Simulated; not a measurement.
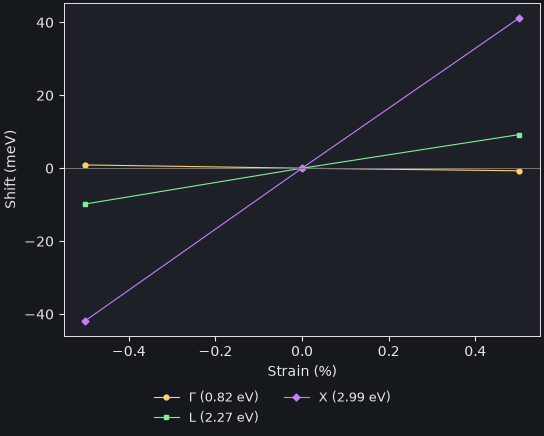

Shifts of the lowest conduction level at the points named, against the centre of the valence top at Γ (unstrained energies in the legend).

System: zincblende AgI, space group F-43m (No. 216), 2 atoms in the primitive cell, in a cell relaxed beforehand; cubic a = 6.348 Å. Here all lengths are changed by ±0.5 %, and the atoms are carried along without relaxing. LDA, built-in PAW set, spin-orbit coupling, no magnetisation, 6×6×6 k mesh, 420 eV cutoff, fixed occupations.

How fast does each conduction level move?

Answer. For each 1 % of strain: −2 meV at Γ, +19 meV at L and +83 meV at X. Over dlnV = 3 % that gives deformation potentials of −0.1 eV at Γ, +0.6 eV at L and +2.8 eV at X, against the valence top.

The PAW data sets were made with another functional. LDA, GGA and most meta-GGA functionals understate gaps.

Time and hardware: 3 timed runs behind this (inputs of 2 atoms) needed 8.1 to 8.4 s of wall time each, on one thread of Intel Xeon 6975P-C (Granite Rapids). The hosts were shared, so the times are rough. The program was a development build.
